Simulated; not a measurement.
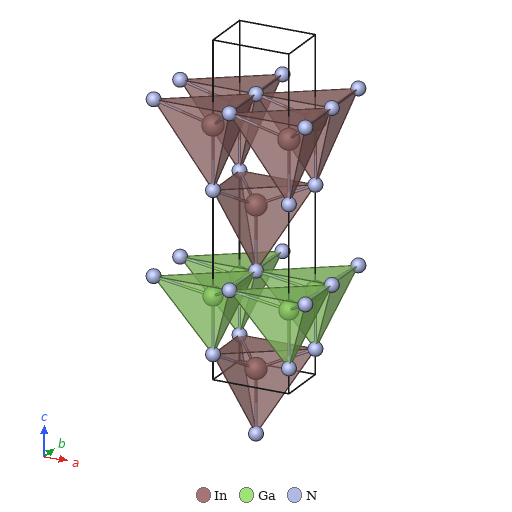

System: In₃GaN₄, space group P3m1 (No. 156). The picture shows the cell.

Structure:
```xyz
8
Lattice="3.4906 0.0000 0.0000 -1.7453 3.0230 0.0000 0.0000 0.0000 11.3656" Properties=species:S:1:pos:R:3 pbc="T T T"
In    0.0000    0.0000    8.5187
In    0.0000    2.0153    0.0996
In    0.0000    2.0153    5.5702
Ga    0.0000    0.0000    2.8027
N     0.0000    0.0000    0.8505
N     0.0000    0.0000    6.3394
N     0.0000    2.0153    3.3671
N     0.0000    2.0153    9.2853
```

How it was computed, with an electronic-structure code: one atom of a crystal moved along a line, all else fixed, by plane-wave density functional theory with PAW datasets, free energies less that of the undisturbed cell, pressure positive in compression; scalar-relativistic. Level: PBE, no spin polarisation.

```tsv
setting	value
wave cutoff	420 eV
k mesh	12×12×4
occupations	Gaussian
smearing width	0.15 eV
k shift	(0, 0, 0) (mesh steps)
start	relaxed
moved atom	7
direction	(0, -0.6251, -0.7806) (Cartesian unit vector)
```

Predict the energy change, force along the direction (sum over moved atoms) and pressure against displacement. The displacement takes the values −0.3000, −0.2250, −0.1500, −0.0750, 0.0000, 0.0750, 0.1500, 0.2250, 0.2625, 0.3000 Å.

The energy rises on both sides of the starting structure, which is therefore the lowest of these points. The energy change is 0.5079 eV/cell at displacement −0.3000 Å and 0.4954 eV/cell at 0.3000 Å; the lowest computed point is at displacement 0.0000 Å (0.0000 eV/cell), in a single well. The force along the direction (sum over moved atoms) falls from 3.54 eV/Å at displacement −0.3000 Å to −3.44 eV/Å at 0.3000 Å, and changes sign near 0.000 Å. The pressure goes from 1.966 GPa at displacement −0.3000 Å to 0.996 GPa at 0.3000 Å, not monotonically, with a low of −0.056 GPa at 0.0750 Å.

| displacement (Å) | energy change (eV/cell) | force along the direction (sum over moved atoms) (eV/Å) | pressure (GPa) |
| --- | --- | --- | --- |
| −0.3000 | 0.5079 | 3.54 | 1.966 |
| −0.2250 | 0.2798 | 2.56 | 1.205 |
| −0.1500 | 0.1223 | 1.65 | 0.625 |
| −0.0750 | 0.0302 | 0.81 | 0.222 |
| 0.0000 | 0.0000 | 0.00 | −0.006 |
| 0.0750 | 0.0299 | −0.80 | −0.056 |
| 0.1500 | 0.1204 | −1.62 | 0.084 |
| 0.2250 | 0.2739 | −2.49 | 0.428 |
| 0.2625 | 0.3758 | −2.95 | 0.683 |
| 0.3000 | 0.4954 | −3.44 | 0.996 |

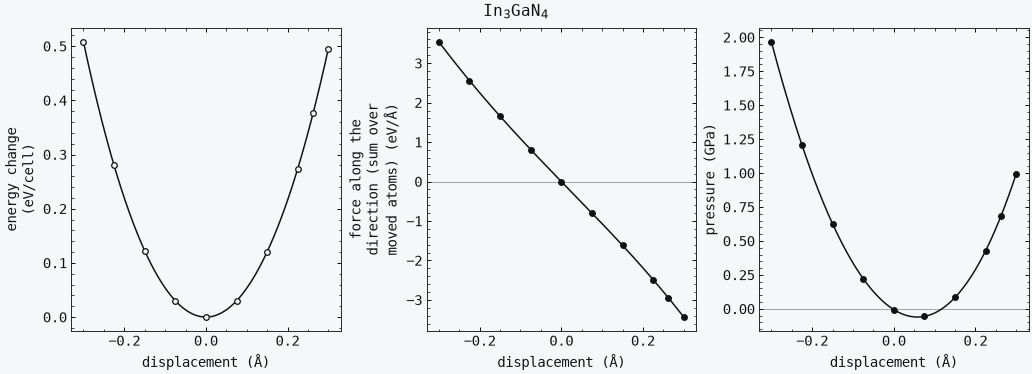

Time and hardware: 10 of the runs behind this (PBE single point; inputs of 8 atoms) needed 19 to 45 s of wall time each (median 34 s), on 2 threads of Intel Xeon Platinum 8259CL (Skylake/Cascade Lake). Launch command: `dft run input.yaml --threads 2 --pin off --max-ram 5120MiB --backend cpu --events-out ev --progress --plain --runs-dir out`. The hosts were shared, and the program was a development build.
